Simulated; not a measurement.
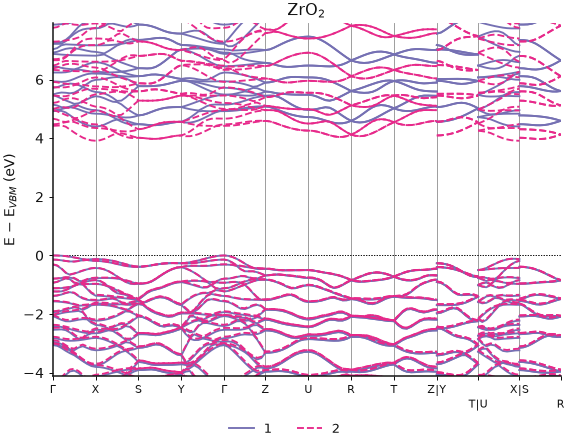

Band structures of ZrO2, space group Pca2_1, 12 atoms in the cell (a = 5.26 Å, b = 5.07 Å, c = 5.08 Å, α = 90.00°, β = 90.00°, γ = 90.00°), by two methods on the same cell. Each is counted from its own valence-band top.

Which curve is which? The methods: r2SCAN, revPBE.

1 is r2SCAN; 2 is revPBE. r2SCAN gives a gap of 4.40 eV along the path and revPBE gives a gap of 3.91 eV along the path.

Settings. r2SCAN: built-in PAW, no spin polarisation, no spin-orbit coupling, 5×5×5 k mesh, 500 eV cutoff, Fermi-Dirac smearing of 0.05 eV. revPBE: built-in PAW, no spin polarisation, no spin-orbit coupling, 4×4×4 k mesh, 420 eV cutoff, Fermi-Dirac smearing of 0.05 eV.

In reduced coordinates of the cell that was run, X is (0, 0.5, 0), S is (0, 0.5, 0.5), Y is (0, 0, 0.5), Z is (0.5, 0, 0), U is (0.5, 0.5, 0), R is (0.5, 0.5, 0.5) and T is (0.5, 0, 0.5). Bands are joined in order of energy. The cell is at 3 GPa in r2SCAN and 9 GPa in revPBE. The PAW data sets were made with another functional. LDA, GGA and most meta-GGA functionals understate gaps. The usual form of ZrO2 is monoclinic.

Wall time of the runs with 12 atoms in the input: revPBE band structure, 43 s on 4 threads of Arm Neoverse V2; r2SCAN band structure, 52 s on 4 threads of Intel Xeon Platinum 8375C (Ice Lake). Each time covers all that its run computed. The hosts were shared, and the program was a development build.
